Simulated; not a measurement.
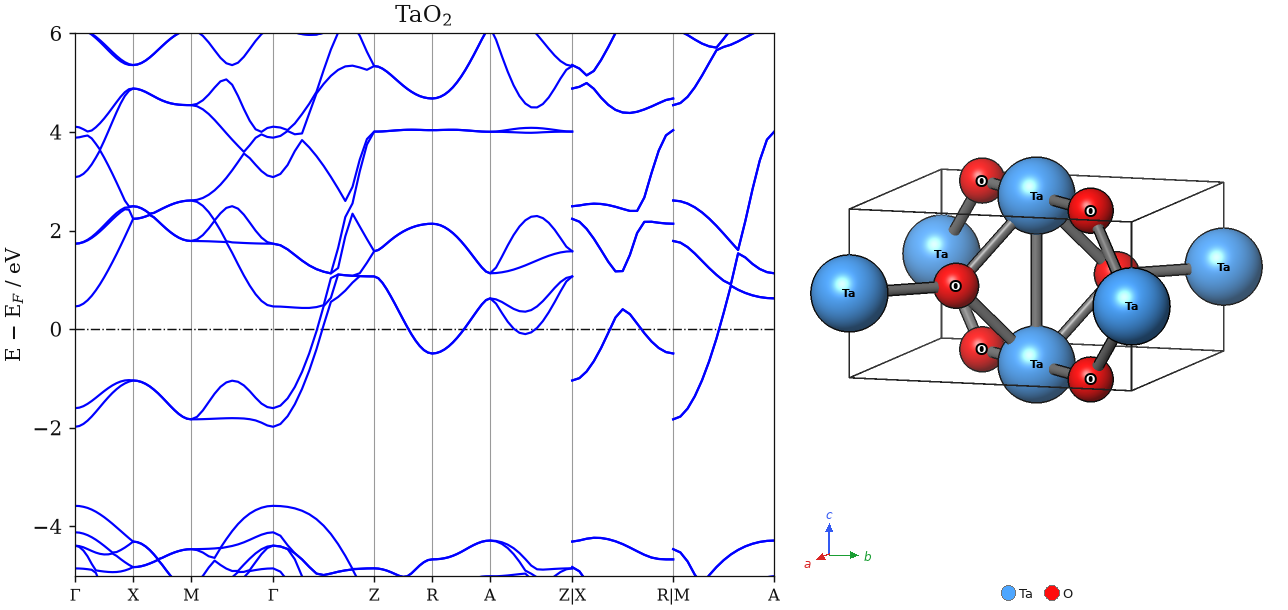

Band structure, beside the structure. Energies are counted from the Fermi level.

This input was run:

```yaml
crystal:
  lattice:
    - [5.007146, 0.0, 0.0]
    - [0.0, 5.007146, 0.0]
    - [0.0, 0.0, 2.876101]
  atoms:
    - { symbol: Ta, position: [0.5, 0.5, 0.0] }
    - { symbol: Ta, position: [0.0, 0.0, 0.5] }
    - { symbol: O, position: [0.785276, 0.785276, 0.0] }
    - { symbol: O, position: [0.214724, 0.214724, 0.0] }
    - { symbol: O, position: [0.285276, 0.714724, 0.5] }
    - { symbol: O, position: [0.714724, 0.285276, 0.5] }
hamiltonian:
  xc: r2scan
  pseudopotentials: { kind: paw }
kpoints:
  mp_grid: { grid: [6, 6, 9] }
  band_path:
    path:
      - [[0.0, 0.0, 0.0], [0.0, 0.5, 0.0], [0.5, 0.5, 0.0], [0.0, 0.0, 0.0], [0.0, 0.0, 0.5], [0.0, 0.5, 0.5], [0.5, 0.5, 0.5], [0.0, 0.0, 0.5]]
      - [[0.0, 0.5, 0.0], [0.0, 0.5, 0.5]]
      - [[0.5, 0.5, 0.0], [0.5, 0.5, 0.5]]
    npoints: 14
scf:
  occupations: { method: fermi_dirac, width: 0.05 }
  n_extra_bands: 15
output:
  forces: true
  stress: true
  eigenvalues: true
  fatbands: false
  write_density: true
  write_potential: true
  elf: true
  volumetric_format: npy
```

System: TaO2, space group P4_2/mnm (No. 136), 6 atoms in the cell.

Level of theory: r2SCAN, built-in PAW, no spin polarisation, no spin-orbit coupling, 6×6×9 k mesh, 500 eV cutoff, Fermi-Dirac smearing of 0.05 eV.

Is there a gap at the Fermi level?

A metal: 2 bands cross the Fermi level along this path.

On which lines of the path do bands cross the Fermi level?

Bands cross the Fermi level on Γ–Z, Z–R, R–A, A–Z, X–R and M–A, and not on Γ–X, X–M and M–Γ.

Which levels at A lie nearest to the Fermi level?

At A the nearest levels lie 4.29 eV below and 0.62 eV above the Fermi level.

Spin-orbit coupling is left out, which matters for Ta. The PAW data sets were made with another functional. The k mesh is thin for a metal, so its Fermi level is uncertain. The cell is at −7 GPa in this functional. The cell comes from a database of computed structures, and whether it is the stable form of this composition wasn't checked.

A run of the r2SCAN band structure behind this (6 atoms in its input) took 36 s on 2 threads of Arm Neoverse N1, with a peak memory of 0.62 GiB. The command was `dft run input.yaml --threads 2 --pin off --max-ram 5632MiB --backend cpu --events-out ev --progress --plain --runs-dir out`. The host was shared with other jobs. The program was a development build.
